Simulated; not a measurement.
System: Cu, space group Fm-3m (No. 225).

Structure:
```yaml
crystal:
  lattice:
    - [0.00000, 1.81517, 1.81517]
    - [1.81517, 0.00000, 1.81517]
    - [1.81517, 1.81517, 0.00000]
  atoms:
    - { symbol: Cu, position: [0.00000, 0.00000, 0.00000] }
```

How it was computed, with an electronic-structure code: mode Grüneisen parameters, minus d ln(frequency) over d ln(volume), from cells at 0.98 and 1.02 times the rest volume with shape and atoms relaxed, modes matched by rank; plane waves with PAW datasets, Γ-centred k mesh. Level: PBE, no spin polarisation.

- wave cutoff: 420 eV
- k mesh: 20×20×20
- occupations: Fermi–Dirac
- smearing width: 0.15 eV
- phonon method: linear response
- q mesh: 2×2×2

Predict the mode Grüneisen parameters against frequency.

They run from 1.64 to 2.38; none is negative, so every mode shown stiffens under compression.

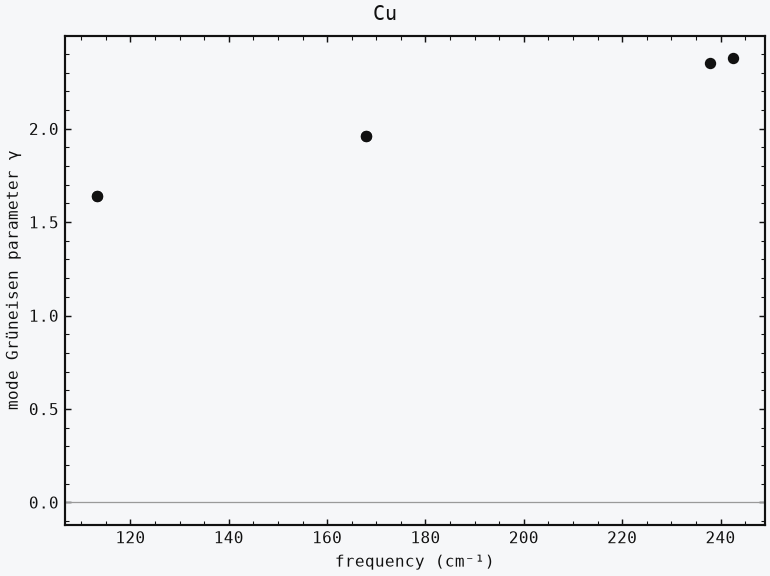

Caveats: metal sensitive to the k mesh.

Wall time of the runs: PBE single point (2 runs), 1.9 to 2 s each; PBE cell relaxation, 10 s; PBE phonon run (3 runs), 60 to 64 s each. They ran on one thread of AMD EPYC 7R13 (Zen 3). Each time covers all that its run computed. The hosts were shared with other jobs. The program was a development build.
